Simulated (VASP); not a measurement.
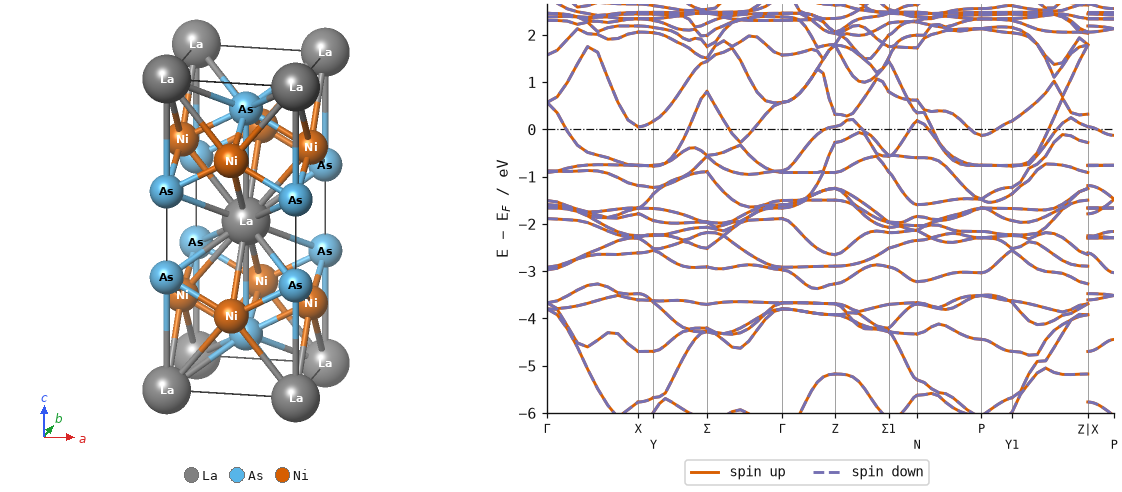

Band structure, beside the structure. Energies are counted from the Fermi level.

Structure: LaNi$_{2}$As$_{2}$, space group I4/mmm (No. 139), 5 atoms in the primitive cell; a = 4.111 Å, c = 10.036 Å (tetragonal axes).

Level of theory: PBE, VASP PAW PBE potentials, release 64 (La, As, Ni_pv), collinear spin, ferromagnetic start that ends with little or no moment, no spin-orbit coupling, 7×7×7 k mesh, 600 eV cutoff, Fermi-Dirac smearing of 0.05 eV; code VASP 6.6.1.

Question: Does this material conduct, going by its bands?

Answer: A metal: 3 spin-up and 3 spin-down bands cross the Fermi level along this path.

Question: Which levels at X lie nearest to the Fermi level?

Answer: At X the nearest levels lie 0.76 eV below and 0.06 eV above the Fermi level.

Spin-orbit coupling is left out, which matters for As. The k mesh is thin for a metal, so its Fermi level is uncertain by some hundredths of an eV. The cell is at 4 GPa in this functional. The cell is a database's computed one. Bands are joined in order of energy, so crossings between the computed points show as kinks or gaps. In reduced coordinates of the cell that was run, X is (0.5, −0.5, 0), Y is (0.5, −0.5, 0.084), Σ is (0.292, −0.292, 0.292), Z is (0.5, 0.5, −0.5), Σ1 is (0.708, 0.292, −0.292), N is (0.5, 0, 0), P is (0.75, −0.25, −0.25) and Y1 is (0.916, 0.084, −0.5).

Timing: the PBE band structure behind this (5 atoms in its input) needed 21 min of wall time on one MPI rank of Intel Xeon 6975P-C (Granite Rapids). Launch command: `mpirun -np 1 vasp_std > vasp.out`. The host was shared with other jobs.
